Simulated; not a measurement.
**Geometry relaxation of Mo (part 2 of 2)**

Mo (Im-3m, 6 atoms in the cell); DFT PBE, scalar-relativistic, plane waves, PAW, no spin polarisation; cutoff 420 eV, 12×12×8 k-mesh, Gaussian smearing of 0.1 eV. The structure derives from a Materials Project entry. It belongs to a series of runs on one base structure; here: 0 of 6 Mo sites taken by Cr, cell and atoms relaxed.

Geometry of the input (Å; fractional positions):
```
0.0000  3.1606  -3.1606
3.1606  -3.1606  0.0000
-3.1606  -3.1606  -3.1606
Mo 0.6667  0.3333  0.8333
Mo 0.3333  0.6667  0.6667
Mo 0.0000  -0.0000  0.5000
Mo 0.6667  0.3333  0.3333
Mo 0.3333  0.6667  0.1667
Mo 0.0000  0.0000  0.0000
```

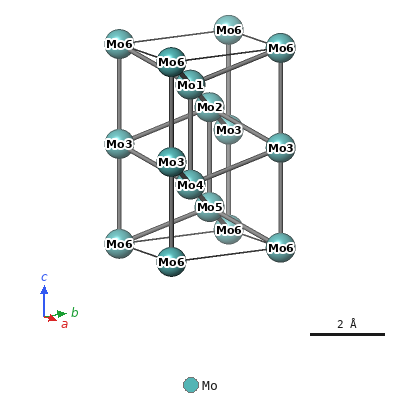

Fig. 1: The geometry at step 2 of the log (ball-and-stick view of the cell of the calculation, seen slightly off an axis; atoms are numbered from 1 in the order of the input).

**Output, continued**
```
SCF iter   1: F=—  HF=-29736.150478 eV  |F-HF|=—  |Δ(HF+E_count)|=         —  Δρ=3.80e-6  dr2=1.94e-9  ethr=8.50e-9  ⟨swp⟩=3.9  Hψ=41273  notcnv=0
iter 2 did not close the SCF: its close was put off for the readings that it lacked (scf_convergence_deferred on its scf_iter line)
SCF iter   2: F=-29736.150492 eV  HF=-29736.150492 eV  |F-HF|=3.24e-10  |Δ(HF+E_count)|=   1.46e-5  Δρ=1.92e-6  dr2=4.57e-10  ethr=2.31e-12  ⟨swp⟩=2.8  Hψ=12974  notcnv=0
iter 3 did not close the SCF: its close was put off for the readings that it lacked (scf_convergence_deferred on its scf_iter line)
SCF iter   3: F=-29736.150492 eV  HF=-29736.150492 eV  |F-HF|=1.46e-11  |Δ(HF+E_count)|=  3.67e-10  Δρ=1.99e-7  dr2=6.63e-12  ethr=1.00e-12  ⟨swp⟩=2.3  Hψ=11984  notcnv=0
iter 4 did not close the SCF: its close was put off for the readings that it lacked (scf_convergence_deferred on its scf_iter line)
SCF iter   4: F=-29736.150492 eV  HF=-29736.150492 eV  |F-HF|=0.00e0  |Δ(HF+E_count)|=  7.28e-12  Δρ=4.89e-8  dr2=5.68e-13  ethr=1.00e-12  ⟨swp⟩=1.0  Hψ=6681  notcnv=0
iter 5 did not close the SCF: its close was put off for the readings that it lacked (scf_convergence_deferred on its scf_iter line)
SCF iter   5: F=-29736.150492 eV  HF=-29736.150492 eV  |F-HF|=7.28e-12  |Δ(HF+E_count)|=  7.28e-12  Δρ=2.90e-9  dr2=2.63e-15  ethr=1.00e-12  ⟨swp⟩=1.0  Hψ=6681  notcnv=0
SCF iter   6: F=-29736.150492 eV  HF=-29736.150492 eV  |F-HF|=7.28e-12  |Δ(HF+E_count)|=  7.28e-12  Δρ=6.10e-10  dr2=1.17e-16  ethr=1.00e-12  ⟨swp⟩=1.0  Hψ=13886  notcnv=0
SCF 4 converged in 6 iterations: F = -29736.150492 eV  dr2 = 1.17e-16
relax step   4: F+E_penalty+E_count = -29736.15049229 eV  Δ(F+E_penalty+E_count) = -3.444e-6 eV  max|allowed force component| = 1.114e-26 eV/Å  Δτ_max = 0.0000 Å  P = +0.029 GPa  Ω = 94.746 Å³  stress off target by 4.45e-2 GPa  SCF on the basis re-selected at this cell (its energy is not comparable with the rows above)  (6 SCF iters)
basis re-selected at this cell: Δ(F+E_penalty+E_count) = -3.444e-6 eV, ΔP = +0.000 GPa vs the last step (what re-selecting the basis moved, of the pressure what is left beyond the Pulay correction that the steps carried, after the strain that the cell walked since its last selection, with what the two solves' SCF thresholds leave and, on support functions, any second-order correction that the steps lacked; it is no measure of the basis error at this ecutwfc). This SCF's stress stands 4.45e-2 GPa from its target on what of the cell is left free (relax.cell.stress_tol is 1.50e-1 GPa) and its largest allowed force component is 1.11e-26 eV/Å (relax.f_tol is 1.50e-2 eV/Å): within both
SCF converged after 6 iterations
Free energy (F): -29736.150492 eV
Harris-Foulkes:  -29736.150492 eV  (|F-HF|=7.28e-12)
Internal energy: -29736.135406 eV  (E = F + TS)
E sigma→0 (E₀):  -29736.142949 eV
Entropy (-TS):   -0.015087 eV (-2.514 meV/atom)
Fermi energy:    20.855302 eV
--- Per-component energies (eV) ---
  E_band       = -349.348123
  E_kinetic    = 2643.530921
  E_local      = -4746.159128  (includes V_loc(G=0)·N_el)
  E_nonlocal   = 855.100295
  E_hartree    = 1567.548805
  E_xc         = -1100.924673
  E_vxc        = -1374.039090  (∫ρ·V_xc dr)
  E_paw        = -19207.000151  (= ΣΔE_a)
  E_vpaw       = -862.878983  (= ΣTr[D̂ρ^β])
  E_aug_tail   = 0.000253  (compensation charges beyond the density's cutoff)
  E_ewald      = -9748.231727
  E_smearing   = -0.015087  (= −TS)
  E_closure    = 0.000000  (closes the sum)
  Σ components = -29736.150492   (vs F -29736.150492, Δ=0.00e0)
--- Forces (eV/Å), atoms counted from 1 ---
  atom   1  Mo    -0.00000000    -0.00000000    -0.00000000
  atom   2  Mo    -0.00000000    -0.00000000     0.00000000
  atom   3  Mo     0.00000000    -0.00000000     0.00000000
  atom   4  Mo    -0.00000000    -0.00000000    -0.00000000
  atom   5  Mo    -0.00000000    -0.00000000     0.00000000
  atom   6  Mo     0.00000000    -0.00000000     0.00000000
  max |Σ_I F_I| component: 2.37e-26 eV/Å
--- Stress (GPa, compression-positive) ---
        0.028559       0.007973       0.007973
        0.007973       0.028559       0.007973
        0.007973       0.007973       0.028559
  P = ⅓ Tr σ = 0.0286 GPa (0.286 kbar)
--- Band table (eV; the first three rows and the last of 131) ---
  k-point 0: bands = ["-40.4283", "-40.1956", "-40.1956", "-40.1436", "-40.1436", "-39.9958", "-14.7879", "-14.7879", "-14.6532", "-14.6532", "-14.6532", "-14.6532", "-14.6501", "-14.6438", "-14.6438", "-14.0298", "-14.0298", "-14.0298", "-14.0298", "-13.8763", "-13.8763", "-13.7133", "-13.7133", "-13.7052", "13.6633", "15.4993", "15.4993", "17.0874", "17.0874", "17.7768", "17.7768", "17.7768", "17.7768", "18.0598", "18.0598", "18.5494", "18.5494", "18.5494", "18.5494", "19.4899", "19.5203", "19.5203", "22.4958", "22.4958", "22.8731", "22.8731", "22.8731", "22.8731", "22.9761", "22.9761", "22.9761"]
  k-point 1: bands = ["-40.4219", "-40.2247", "-40.1745", "-40.1522", "-40.1290", "-40.0005", "-14.7763", "-14.7296", "-14.6792", "-14.6792", "-14.6471", "-14.6471", "-14.6197", "-14.6112", "-14.6112", "-14.1179", "-14.1179", "-13.9505", "-13.9505", "-13.9345", "-13.8881", "-13.7462", "-13.7173", "-13.7173", "13.7780", "15.5796", "15.5796", "17.0845", "17.3991", "17.4268", "17.7699", "17.7699", "17.8933", "17.8933", "18.2356", "18.2356", "18.5267", "18.6731", "18.6731", "19.4734", "19.4734", "19.6172", "22.4475", "22.4475", "22.6917", "22.6917", "22.9792", "22.9792", "23.0320", "23.0320", "23.0595"]
  k-point 2: bands = ["-40.4035", "-40.2602", "-40.1616", "-40.1556", "-40.1088", "-40.0138", "-14.6980", "-14.6908", "-14.6908", "-14.6563", "-14.6563", "-14.6072", "-14.5534", "-14.5534", "-14.5329", "-14.2115", "-14.2115", "-14.0543", "-13.9656", "-13.8823", "-13.8823", "-13.8622", "-13.7296", "-13.7296", "14.1087", "15.8151", "15.8151", "16.7097", "17.3448", "17.7673", "17.7673", "17.8634", "17.8634", "18.0317", "18.1138", "18.1138", "18.6275", "18.6275", "18.7345", "19.3271", "19.3271", "20.0012", "22.3430", "22.3430", "22.5107", "22.5107", "22.9964", "23.1027", "23.1027", "23.1539", "23.1539"]
  k-point 130: bands = ["-40.1849", "-40.1849", "-40.1849", "-40.1849", "-40.1849", "-40.1849", "-14.7431", "-14.7431", "-14.7431", "-14.7431", "-14.7431", "-14.7431", "-14.2272", "-14.2272", "-14.2272", "-14.2272", "-14.2272", "-14.2272", "-13.8921", "-13.8921", "-13.8921", "-13.8921", "-13.8921", "-13.8921", "16.9736", "16.9736", "16.9736", "16.9736", "16.9736", "16.9736", "17.9597", "17.9597", "17.9597", "17.9597", "17.9597", "17.9597", "19.2153", "19.2153", "19.2153", "19.2153", "19.2153", "19.2153", "21.3235", "21.3235", "21.3235", "21.3235", "21.3235", "21.3235", "23.3030", "23.3030", "23.3030"]
--- Relaxed structure (3 steps of the walk, 3 accepted, 1 SCFs on fresh bases) ---
  F+E_penalty+E_count = -29736.15049229 eV   max|allowed force component| = 1.114e-26 eV/Å   (the final SCF, on the basis selected at the relaxed cell)
  cell:  # Å, volume = 94.7458 Å³
    - [-4.336808689942018e-19, 3.163085646864168, -3.163085646864168]
    - [3.163085646864168, -3.163085646864168, -1.734723475976807e-18]
    - [-3.15658098393945, -3.15658098393945, -3.15658098393945]
  atoms:
    - { symbol: Mo, position: [0.6666666666666667, 0.33333333333333337, 0.8333333333333333] }
    - { symbol: Mo, position: [0.3333333333333333, 0.6666666666666667, 0.6666666666666667] }
    - { symbol: Mo, position: [0.0, 0.0, 0.5] }
    - { symbol: Mo, position: [0.6666666666666667, 0.33333333333333337, 0.33333333333333337] }
    - { symbol: Mo, position: [0.33333333333333337, 0.6666666666666667, 0.16666666666666663] }
    - { symbol: Mo, position: [7.13353676957937e-37, -2.0445553892625504e-36, 8.032024459506816e-36] }
```

**Trajectory as extended XYZ (Å, eV, eV/Å), 4 frames, from step=1 to step=4**
```
6
Lattice="0.0000 3.1606 -3.1606 3.1606 -3.1606 0.0000 -3.1606 -3.1606 -3.1606" Properties=species:S:1:pos:R:3:forces:R:3 step=1 energy=-29736.15032 pressure_GPa=0.11
Mo   -1.5803   -1.5803   -4.7409    0.0000   0.0000   0.0000
Mo    0.0000   -3.1606   -3.1606    0.0000   0.0000   0.0000
Mo   -1.5803   -1.5803   -1.5803    0.0000   0.0000   0.0000
Mo    0.0000    0.0000   -3.1606    0.0000   0.0000   0.0000
Mo    1.5803   -1.5803   -1.5803    0.0000   0.0000   0.0000
Mo    0.0000    0.0000    0.0000    0.0000   0.0000   0.0000
6
Lattice="0.0000 3.1649 -3.1649 3.1649 -3.1649 0.0000 -3.1565 -3.1565 -3.1565" Properties=species:S:1:pos:R:3:forces:R:3 step=2 energy=-29736.15036 pressure_GPa=-0.26
Mo   -1.5755   -1.5755   -4.7404    0.0000   0.0000   0.0000
Mo    0.0056   -3.1593   -3.1593    0.0000   0.0000   0.0000
Mo   -1.5783   -1.5783   -1.5783    0.0000   0.0000   0.0000
Mo    0.0028    0.0028   -3.1621    0.0000   0.0000   0.0000
Mo    1.5838   -1.5811   -1.5811    0.0000   0.0000   0.0000
Mo    0.0000    0.0000    0.0000    0.0000   0.0000   0.0000
6
Lattice="0.0000 3.1631 -3.1631 3.1631 -3.1631 0.0000 -3.1566 -3.1566 -3.1566" Properties=species:S:1:pos:R:3:forces:R:3 step=3 energy=-29736.15049 pressure_GPa=0.03
Mo   -1.5761   -1.5761   -4.7392    0.0000   0.0000   0.0000
Mo    0.0043   -3.1587   -3.1587    0.0000   0.0000   0.0000
Mo   -1.5783   -1.5783   -1.5783    0.0000   0.0000   0.0000
Mo    0.0022    0.0022   -3.1609    0.0000   0.0000   0.0000
Mo    1.5826   -1.5805   -1.5805    0.0000   0.0000   0.0000
Mo    0.0000    0.0000    0.0000    0.0000   0.0000   0.0000
6
Lattice="0.0000 3.1631 -3.1631 3.1631 -3.1631 0.0000 -3.1566 -3.1566 -3.1566" Properties=species:S:1:pos:R:3:forces:R:3 step=4 energy=-29736.15049 pressure_GPa=0.03
Mo   -1.5761   -1.5761   -4.7392    0.0000   0.0000   0.0000
Mo    0.0043   -3.1587   -3.1587    0.0000   0.0000   0.0000
Mo   -1.5783   -1.5783   -1.5783    0.0000   0.0000   0.0000
Mo    0.0022    0.0022   -3.1609    0.0000   0.0000   0.0000
Mo    1.5826   -1.5805   -1.5805    0.0000   0.0000   0.0000
Mo    0.0000    0.0000    0.0000    0.0000   0.0000   0.0000
```

**Results in brief**

- outcome: converged
- space group (tolerance 0.01 Å): Im-3m (229)
- electrons treated: 84
- free energy: −29736.1505 eV
- Fermi energy: 20.855 eV
- gap on the k-point mesh: none (metallic)
- pressure: 0.03 GPa
- final volume: 94.75 Å³
- largest force (length of the vector) at the end: under 0.001 eV/Å
- final cell: a = 4.473 Å, b = 4.473 Å, c = 5.467 Å, α = 90.00°, β = 90.00°, γ = 120.00°
- hardware: 1 thread of Intel Xeon (Granite Rapids), 128 GiB of memory available, shared host
- wall time: 70 s
- peak memory: 0.69 GiB
